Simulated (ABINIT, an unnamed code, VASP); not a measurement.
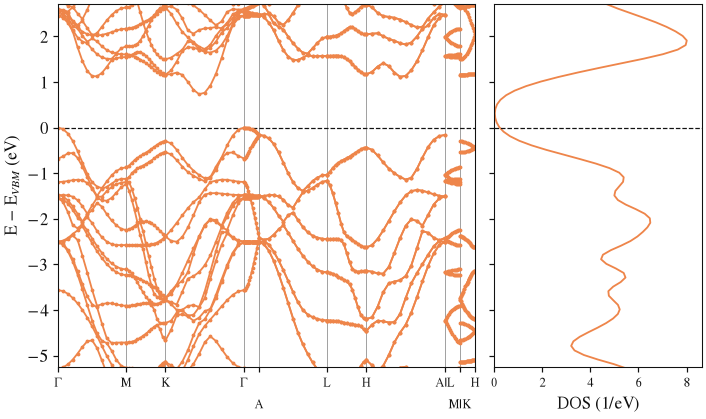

Band structure and density of states. Energies are counted from the top of the valence band. The DOS curve is built from the levels of the k mesh with Gaussians 0.55 eV wide, which also blur the band edges; ripples of that width can come from the mesh.

Q: Which of these calculations gave it?
A. rocksalt NaCl, space group Fm-3m, 2 atoms in the primitive cell (cubic a = 5.588 Å); RPBE
B. GeAs, space group I4mm (No. 107), 2 atoms in the primitive cell (a = 3.733 Å, c = 6.058 Å (tetragonal axes)); PBEsol+SOC
C. MoSe$_{2}$, space group P6_3/mmc, 6 atoms in the cell (a = 3.278 Å, c = 12.730 Å (hexagonal axes)); PBE

A: C. A semiconductor. The gap along this path is 0.73 eV and indirect, from the valence-band top at Γ to the conduction-band bottom between K and Γ; the smallest direct gap is 1.46 eV, at K. The top valence level at Γ is a single band, not degenerate (spin aside). The top valence band spans 1.4 eV and the lowest conduction band 1.7 eV. A hexagonal (primitive) lattice: the path Γ–M–K–Γ–A–L–H–A|L–M|K–H runs through the special points of its Brillouin zone.

Level of theory: PBE, VASP PAW PBE potentials, release 64 (Mo_sv, Se), no spin polarisation, no spin-orbit coupling, 12×12×4 k mesh, 600 eV cutoff; code VASP.

Spin-orbit coupling is left out, which matters for Mo and Se. LDA, GGA and most meta-GGA functionals understate gaps. The cell is at 4 GPa in this functional. The cell was derived from a database entry in an earlier step, so it needn't be the measured one.

Run time:

- VASP: 219 s of wall time on 4 cores (one MPI rank each) of an Intel Xeon Platinum 8259CL (Skylake/Cascade Lake), started by `mpirun -np 4 vasp_std > vasp.out`.

The time is that of one run on a host shared with other jobs, which can slow it.
